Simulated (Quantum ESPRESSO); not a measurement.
## Electronic-structure run of KTaO₃ (part 2 of 2)

KTaO₃ (Pm-3m, 5 atoms in the cell); Kohn-Sham DFT of a periodic cell, PBE, SSSP 1.3 efficiency PBE, no spin polarisation (Quantum ESPRESSO 7.5); cutoff 816.34 eV, 7×7×7 k-mesh, fermi-dirac of 0.05 eV. The structure derives from an entry of the Crystallography Open Database.

Geometry of the input (Å; fractional positions):
```
3.9883  0.0000  0.0000
0.0000  3.9883  0.0000
0.0000  0.0000  3.9883
Ta 0.0000  0.0000  0.0000
K  0.5000  0.5000  0.5000
O  0.0000  0.0000  0.5000
O  0.0000  0.5000  0.0000
O  0.5000  0.0000  0.0000
```

## Output, continued
```
     negative rho (up, down):  9.895E-02 0.000E+00

     total energy              =    -380.43978346 Ry
     estimated scf accuracy    <       0.00009042 Ry

     iteration #  8     ecut=    60.00 Ry     beta= 0.50
     Davidson diagonalization with overlap
     ethr =  2.26E-07,  avg # of iterations =  1.1

     negative rho (up, down):  9.899E-02 0.000E+00

     total energy              =    -380.43977690 Ry
     estimated scf accuracy    <       0.00002229 Ry

     iteration #  9     ecut=    60.00 Ry     beta= 0.50
     Davidson diagonalization with overlap
     ethr =  5.57E-08,  avg # of iterations =  2.1

     negative rho (up, down):  9.899E-02 0.000E+00

     total energy              =    -380.43978232 Ry
     estimated scf accuracy    <       0.00000023 Ry

     iteration # 10     ecut=    60.00 Ry     beta= 0.50
     Davidson diagonalization with overlap
     ethr =  5.82E-10,  avg # of iterations =  3.7

     negative rho (up, down):  9.899E-02 0.000E+00

     total energy              =    -380.43978223 Ry
     estimated scf accuracy    <       0.00000038 Ry

     iteration # 11     ecut=    60.00 Ry     beta= 0.50
     Davidson diagonalization with overlap
     ethr =  5.82E-10,  avg # of iterations =  1.9

     negative rho (up, down):  9.899E-02 0.000E+00

     total energy              =    -380.43978226 Ry
     estimated scf accuracy    <       0.00000002 Ry

     iteration # 12     ecut=    60.00 Ry     beta= 0.50
     Davidson diagonalization with overlap
     ethr =  5.30E-11,  avg # of iterations =  2.4

     negative rho (up, down):  9.899E-02 0.000E+00

     End of self-consistent calculation

          k = 0.0000 0.0000 0.0000 (  3407 PWs)   bands (ev):

   -58.7083 -25.2106 -25.2106 -25.2106 -18.4749  -8.6972  -8.0007  -8.0007
    -2.0250  -2.0250  -2.0250   6.4246   6.4246   6.4246   7.7778   7.7778
     7.7778   8.2099   8.2099   8.2099  11.0503  11.0503  11.0503  15.4727
    15.6472  15.6472  16.9130  16.9130

          k = 0.0000 0.0000 0.1429 (  3359 PWs)   bands (ev):

   -58.7082 -25.2280 -25.2099 -25.2099 -18.4697  -8.6417  -7.9963  -7.8899
    -2.0178  -2.0178  -1.9981   5.9335   6.4016   6.4016   7.4776   7.4776
     7.6707   7.6864   8.1152   8.1152  11.0791  11.6577  11.6577  15.6574
    15.7910  16.4792  17.1657  17.2182

          k = 0.0000 0.0000 0.2857 (  3375 PWs)   bands (ev):

   -58.7080 -25.2668 -25.2085 -25.2085 -18.4579  -8.5925  -7.9866  -7.5288
    -2.0016  -2.0016  -1.9369   4.6306   6.3483   6.3483   6.9219   6.9219
     7.0473   7.4912   8.0351   8.0351  11.1456  12.8361  12.8361  15.6745
    16.5101  17.5368  17.7608  18.3842

          k = 0.0000 0.0000 0.4286 (  3378 PWs)   bands (ev):

   -58.7078 -25.2974 -25.2073 -25.2073 -18.4485  -8.5941  -7.9787  -7.1506
    -1.9886  -1.9886  -1.8873   3.5705   6.3064   6.3064   6.5723   6.5723
     6.7462   7.3442   7.9929   7.9929  11.2007  13.7512  13.7512  15.6851
    17.2145  17.9346  18.2722  19.8333

          k = 0.0000 0.1429 0.1429 (  3359 PWs)   bands (ev):

   -58.7081 -25.2275 -25.2271 -25.2093 -18.4649  -8.5696  -7.9282  -7.8559
    -2.0283  -2.0097  -1.9667   5.8452   5.9821   6.3748   6.8979   7.2861
     7.6061   7.7324   7.9230   7.9271  11.6232  11.7373  12.0799  15.8864
    16.3783  16.8288  17.4122  17.4839

          k = 0.0000 0.1429 0.2857 (  3373 PWs)   bands (ev):

   -58.7079 -25.2660 -25.2257 -25.2078 -18.4543  -8.4946  -7.8974  -7.5339
    -2.0183  -1.9914  -1.9293   4.6271   5.7983   6.2487   6.3114   6.8204
     7.2595   7.6692   7.7700   7.8947  11.7307  12.8548  13.0669  16.0738
    17.0192  17.8306  17.9702  18.5709

          k = 0.0000 0.1429 0.4286 (  3364 PWs)   bands (ev):

   -58.7077 -25.2966 -25.2245 -25.2066 -18.4458  -8.4843  -7.8895  -7.1617
    -1.9981  -1.9765  -1.9105   3.5674   5.5820   6.0496   6.2557   6.5000
     7.0881   7.6319   7.7151   7.7996  11.7794  13.7602  13.9190  16.1340
    17.6983  18.2137  18.4673  19.7265

          k = 0.0000 0.2857 0.2857 (  3365 PWs)   bands (ev):

   -58.7077 -25.2645 -25.2638 -25.2063 -18.4461  -8.3649  -7.6084  -7.5074
    -2.0306  -1.9681  -1.9354   4.5946   4.6550   5.3013   6.2234   6.5295
     7.2545   7.4684   7.4859   8.2943  12.8195  12.9565  13.7405  16.3365
    18.0024  18.4267  18.6494  19.4008

          k = 0.0000 0.2857 0.4286 (  3347 PWs)   bands (ev):

   -58.7075 -25.2946 -25.2627 -25.2052 -18.4395  -8.3200  -7.5709  -7.1867
    -2.0162  -1.9617  -1.9492   3.5610   4.6408   4.8472   6.1417   6.2841
     7.2570   7.3614   7.4371   8.4302  12.9182  13.7806  14.4380  16.4470
    18.6493  18.8119  19.1866  19.9173

          k = 0.0000 0.4286 0.4286 (  3363 PWs)   bands (ev):

   -58.7073 -25.2932 -25.2930 -25.2040 -18.4345  -8.2482  -7.2171  -7.1994
    -2.0230  -2.0046  -1.9270   3.5086   3.6080   4.4126   6.0488   6.0779
     7.2210   7.3677   7.4155   8.7285  13.7840  13.8076  15.0197  16.5313
    18.9331  19.1390  20.2483  20.3267

          k = 0.1429 0.1429 0.1429 (  3362 PWs)   bands (ev):

   -58.7080 -25.2271 -25.2264 -25.2264 -18.4606  -8.4755  -7.8500  -7.8500
    -2.0307  -2.0307  -1.9290   5.7380   5.9732   5.9732   6.8357   6.8357
     7.0337   7.8729   7.8729   7.9605  12.0178  12.1481  12.1481  16.5420
    16.8535  16.8535  17.6803  17.6803

          k = 0.1429 0.1429 0.2857 (  3350 PWs)   bands (ev):

   -58.7078 -25.2652 -25.2252 -25.2249 -18.4508  -8.3680  -7.8365  -7.5340
    -2.0365  -2.0212  -1.9004   4.6247   5.6593   5.9329   6.2093   6.3066
     6.9359   7.7451   7.8209   7.9835  12.1567  13.0725  13.1095  16.8784
    17.1759  18.0317  18.1735  18.6944

          k = 0.1429 0.1429 0.4286 (  3367 PWs)   bands (ev):

   -58.7076 -25.2957 -25.2239 -25.2237 -18.4430  -8.3478  -7.8256  -7.1677
    -2.0416  -1.9718  -1.9182   3.5660   5.4411   5.8191   5.9733   6.0933
     6.9683   7.6108   7.7797   7.9118  12.2090  13.9125  13.9548  16.8803
    17.8744  18.3886  18.6430  19.6761

          k = 0.1429 0.2857 0.2857 (  3363 PWs)   bands (ev):

   -58.7076 -25.2638 -25.2631 -25.2235 -18.4429  -8.1911  -7.5933  -7.4971
    -2.0560  -2.0484  -1.8962   4.5957   4.6584   5.3174   5.8054   6.1146
     6.4956   7.7611   7.8479   8.3018  13.0756  13.1963  13.7662  17.2628
    18.0450  18.6213  18.6964  19.4091

          k = 0.1429 0.2857 0.4286 (  3370 PWs)   bands (ev):

   -58.7074 -25.2939 -25.2620 -25.2223 -18.4367  -8.1367  -7.5507  -7.1813
    -2.0749  -2.0232  -1.9351   3.5634   4.6502   4.8999   5.7136   5.9060
     6.4774   7.7489   7.8070   8.4365  13.1755  13.9641  14.4595  17.3852
    18.5922  18.9037  19.1429  19.4855

          k = 0.1429 0.4286 0.4286 (  3363 PWs)   bands (ev):

   -58.7072 -25.2924 -25.2923 -25.2211 -18.4316  -8.0553  -7.2037  -7.1846
    -2.0690  -2.0676  -1.9740   3.5166   3.6107   4.5219   5.6972   5.7369
     6.3604   7.7905   7.8195   8.7344  13.9775  14.0016  15.0434  17.4086
    18.9343  19.1536  19.5457  19.6164

          k = 0.2857 0.2857 0.2857 (  3359 PWs)   bands (ev):

   -58.7073 -25.2623 -25.2615 -25.2615 -18.4359  -7.8502  -7.4736  -7.4736
    -2.1137  -2.1137  -1.9226   4.5897   4.6679   4.6679   5.3238   5.5838
     5.5838   8.1430   8.1430   8.3978  13.7336  13.8569  13.8569  18.0416
    18.7199  18.7199  19.4428  19.4430

          k = 0.2857 0.2857 0.4286 (  3349 PWs)   bands (ev):

   -58.7071 -25.2921 -25.2606 -25.2602 -18.4302  -7.7386  -7.4544  -7.1690
    -2.1608  -2.1105  -1.9977   3.5695   4.6733   4.6787   4.9583   5.2836
     5.5880   8.1851   8.3102   8.5129  13.8546  14.4473  14.5520  18.3889
    18.5513  18.7444  19.4923  19.7057

          k = 0.2857 0.4286 0.4286 (  3357 PWs)   bands (ev):

   -58.7069 -25.2907 -25.2906 -25.2591 -18.4251  -7.5845  -7.1724  -7.1506
    -2.1874  -2.1726  -2.0951   3.5345   3.6168   4.7100   4.7713   5.2598
     5.2719   8.3835   8.4066   8.7490  14.5134  14.5406  15.0947  18.0790
    18.5294  18.6440  19.9638  19.9962

          k = 0.4286 0.4286 0.4286 (  3343 PWs)   bands (ev):

   -58.7068 -25.2894 -25.2893 -25.2893 -18.4198  -7.1816  -7.1225  -7.1225
    -2.2560  -2.2560  -2.2138   3.5119   3.6218   3.6218   4.9260   5.0104
     5.0104   8.7280   8.7280   8.7804  15.0842  15.1450  15.1450  17.9664
    17.9664  18.0125  19.8957  20.7355

     the Fermi energy is     9.9230 ev

!    total energy              =    -380.43978226 Ry
     estimated scf accuracy    <          1.2E-10 Ry
     smearing contrib. (-TS)   =      -0.00000000 Ry
     internal energy E=F+TS    =    -380.43978226 Ry

     The total energy is F=E-TS. E is the sum of the following terms:
     one-electron contribution =     -69.69669052 Ry
     hartree contribution      =      56.63106382 Ry
     xc contribution           =     -76.05516672 Ry
     ewald contribution        =    -207.36447283 Ry
     one-center paw contrib.   =     -83.95451600 Ry

     convergence has been achieved in  12 iterations

     negative rho (up, down):  9.899E-02 0.000E+00

     Forces acting on atoms (cartesian axes, Ry/au):

     atom    1 type  1   force =     0.00000000    0.00000000    0.00000000
     atom    2 type  2   force =     0.00000000    0.00000000    0.00000000
     atom    3 type  3   force =     0.00000000    0.00000000    0.00000000
     atom    4 type  3   force =     0.00000000    0.00000000    0.00000000
     atom    5 type  3   force =     0.00000000    0.00000000    0.00000000

     Total force =     0.000000     Total SCF correction =     0.000000

     Computing stress (Cartesian axis) and pressure

     negative rho (up, down):  9.899E-02 0.000E+00
          total   stress  (Ry/bohr**3)                   (kbar)     P=       52.33
   0.00035575   0.00000000   0.00000000           52.33        0.00        0.00
   0.00000000   0.00035575   0.00000000            0.00       52.33        0.00
   0.00000000   0.00000000   0.00035575            0.00        0.00       52.33

=------------------------------------------------------------------------------=
   JOB DONE.
=------------------------------------------------------------------------------=
```

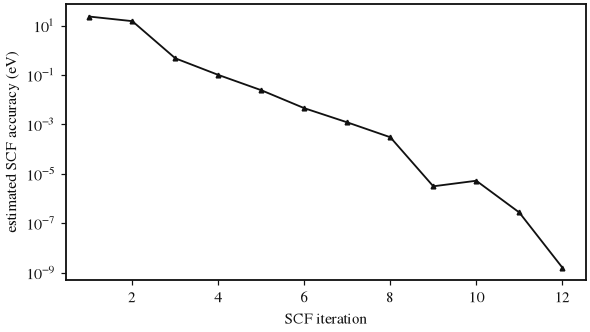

Figure 1. Convergence of the self-consistent field: estimated SCF accuracy against the iteration. The field takes 12 iterations in all.

## Results in brief

| quantity | value |
| --- | --- |
| outcome | converged |
| space group (tolerance 0.01 Å) | Pm-3m (221) |
| electrons treated | 40 |
| free energy | −5176.1469 eV |
| Fermi energy | 9.923 eV |
| gap on the k-point mesh | 2.27 eV |
| gap on the band path | 2.21 eV |
| pressure | 5.23 GPa |
| largest force (length of the vector) | under 0.001 eV/Å |
| hardware | 2 threads of Intel Xeon @ 2.50GHz (Skylake/Cascade Lake), 128 GiB of memory available, shared host |
| wall time | 1.8 min (CPU time 3.5 min) |
| peak memory | 0.68 GiB |

## Notes

Further notes kept with the run: eigenvalues not converged. Notes on the run: negative rho. Spin–orbit coupling is left out, which matters for Ta. The cell is under a pressure of 5.2 GPa at this level, so it is not at its volume of zero pressure.
